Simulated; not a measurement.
**A Fermi-surface study of ThSi (space group Pnma, No. 62)**

Input file:

```yaml
crystal:
  lattice:
    - [7.88, 0.0, 0.0]
    - [0.0, 4.15, 0.0]
    - [0.0, 0.0, 5.89]
  atoms:
    - { symbol: Th, position: [0.18, 0.25, 0.13] }
    - { symbol: Th, position: [0.82, 0.75, 0.87] }
    - { symbol: Th, position: [0.32, 0.75, 0.63] }
    - { symbol: Th, position: [0.68, 0.25, 0.37] }
    - { symbol: Si, position: [0.03, 0.25, 0.61] }
    - { symbol: Si, position: [0.97, 0.75, 0.39] }
    - { symbol: Si, position: [0.47, 0.75, 0.11] }
    - { symbol: Si, position: [0.53, 0.25, 0.89] }
basis:
  ecutwfc: 420
kpoints:
  mp_grid: { grid: [6, 10, 8] }
hamiltonian:
  xc: pbe
  pseudopotentials: { kind: paw }
scf:
  occupations: { method: gaussian, width: 0.05 }
output:
  forces: true
  eigenvalues: true
  eigenstates:
    nscf_kmesh: { grid: [14, 26, 18] }
    top_band: c6
    de_dk: true
    localisation: true
  stress: true
checkpoint:
  write: ck
  compress: false
  write_wavefunctions: false
  write_every: 100000
```

Run with:

```sh
dft run input.yaml --threads 2 --pin off --max-ram 5120MiB --backend cpu --events-out ev --progress --plain --runs-dir out
```

All numbers here come from DFT PBE, scalar-relativistic, plane waves, PAW; levels and slopes on a dense k mesh at the converged density. No spin polarisation. Mesh 14×26×18, interpolated with the band slopes. Cell and positions as given, without relaxation (largest force 0.7 eV/Å).

Part 1: The sheets

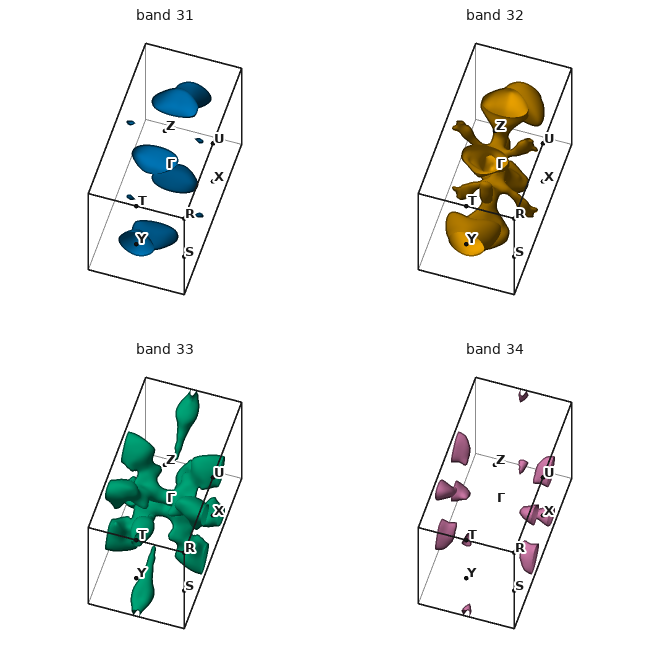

Fermi surface of this crystal. Each panel holds one band. The brighter face of a sheet looks towards empty states.

> Describe the Fermi surface sheet by sheet.

Four bands cross the Fermi level; this is a three-dimensional metal.

Band 31: two hole pockets on the T–Z line (each 0.69 % of the zone), one hole pocket centred at Y (0.66 % of the zone) and specks under 0.04 % of the zone, which the mesh doesn't resolve and which may come from the interpolation.
Band 32: one hole pocket in a ring or shell around Z (5.2 % of the zone), one hole pocket centred at Y (3.2 % of the zone) and two hole pockets on the Y–Γ line, no more than about three mesh steps wide (each 0.14 % of the zone).
Band 33: one electron pocket centred at T (1.6 % of the zone) and two open electron tubes parallel to Γ–X.
Band 34: four electron pockets away from the named points and lines (each 0.42 % of the zone) and one electron pocket centred at T, no more than about three mesh steps wide (0.10 % of the zone), only 30 meV deep.
A pocket cut by a face of the zone is counted once with the part on the opposite face.
The shape of the surface of band 32 changes its kind within 0.04 eV of this level, so small parts may appear, vanish, join or separate.

> How large are the density of states and the plasma frequency?

The density of states at the Fermi level is 5.3 states/eV per primitive cell. The intraband plasma frequencies along the cartesian axes x, y and z of the cell as given are 2.2, 2.7 and 2.5 eV.

Part 2: Speeds

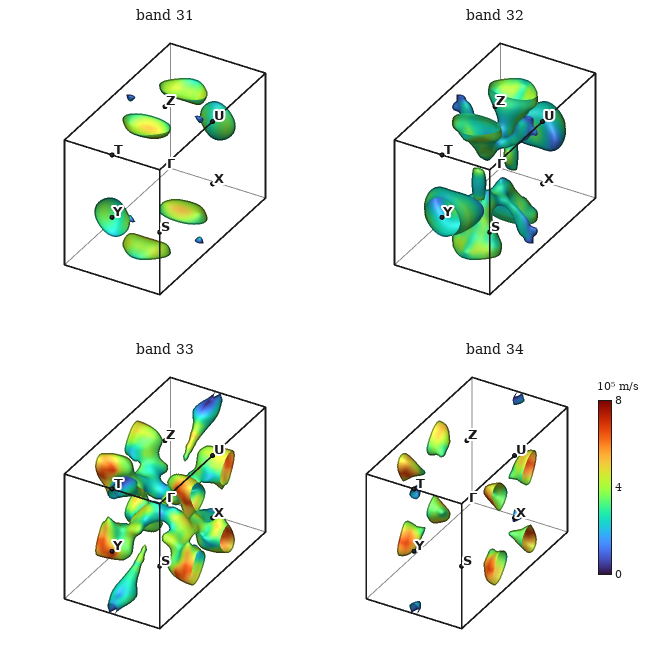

Fermi surface of this crystal, coloured by the Fermi speed.

> How fast are the electrons on each sheet?

Band 31: 2.2 to 4.8 × 10⁵ m/s over most of the sheet, 3.4 × 10⁵ m/s on average over states. Band 32: 1.6 to 3.8 × 10⁵ m/s over most of the sheet, 2.7 × 10⁵ m/s on average over states. Band 33: 1.7 to 6.2 × 10⁵ m/s over most of the sheet, 3.3 × 10⁵ m/s on average over states. Band 34: 1.4 to 6.5 × 10⁵ m/s over most of the sheet, 3.7 × 10⁵ m/s on average over states.

Part 3: Weight on the atoms

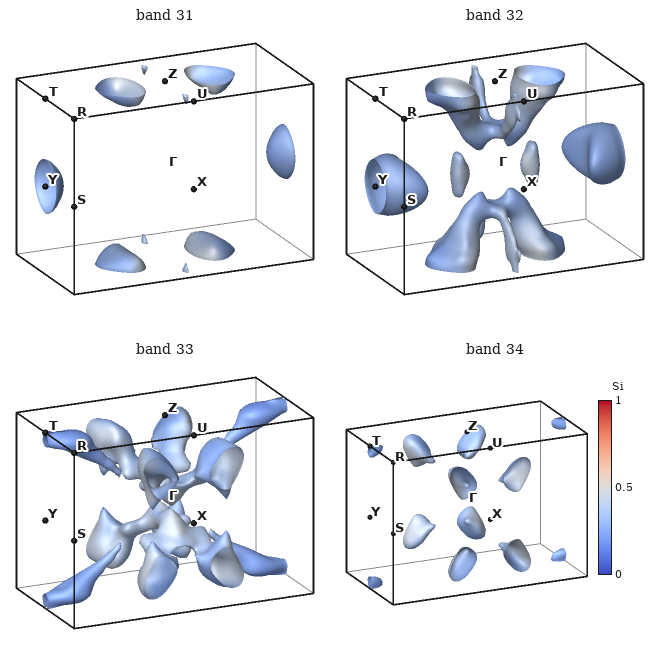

Fermi surface of this crystal, coloured by the weight of the states on Si (Voronoi cells).

> On which elements do the states at the Fermi level lie?

Band 31: Th (66 %) and Si (34 %). Band 32: Th (65 %) and Si (35 %). Band 33: Th (66 %) and Si (34 %). Band 34: Th (66 %) and Si (34 %).

Part 4: Cuts and bands

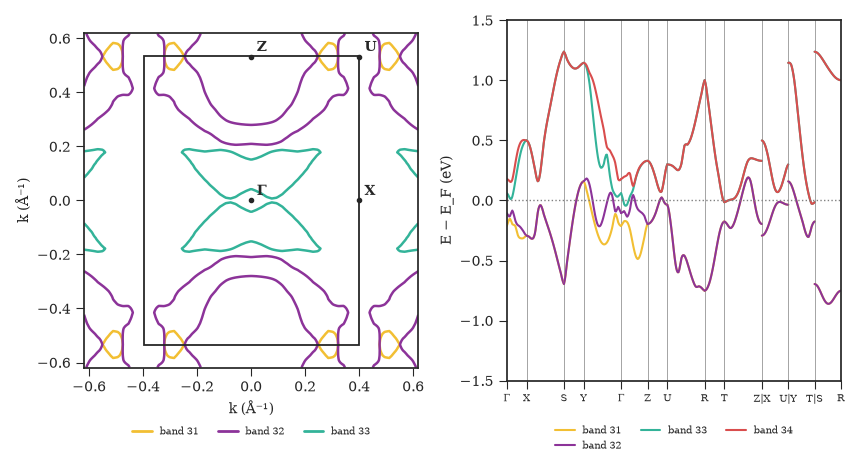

This crystal: cut through the Fermi surface in the plane through Γ, X and Z, and the bands that cross the Fermi level.

> For each band, read its level at the labelled points (eV from the Fermi level).

```
   band      Γ      X      Z      U      Y      S
band 31  −0.21  −0.29  −0.20  −0.04  +0.16  −0.70
band 32  −0.10  −0.29  −0.20  −0.04  +0.16  −0.70
band 33  +0.06  +0.50  +0.33  +0.30  +1.15  +1.24
band 34  +0.18  +0.50  +0.33  +0.30  +1.15  +1.24
```

Negative values are filled states.

Spin-orbit coupling is left out; with Th it can split, shift or remove sheets. Necks and pockets thinner than about two mesh steps aren't resolved, so separate pockets may in truth be joined.

Cost: 9.2 min on 2 threads of Arm Neoverse N1, on a shared host, peak memory 3.4 GiB.
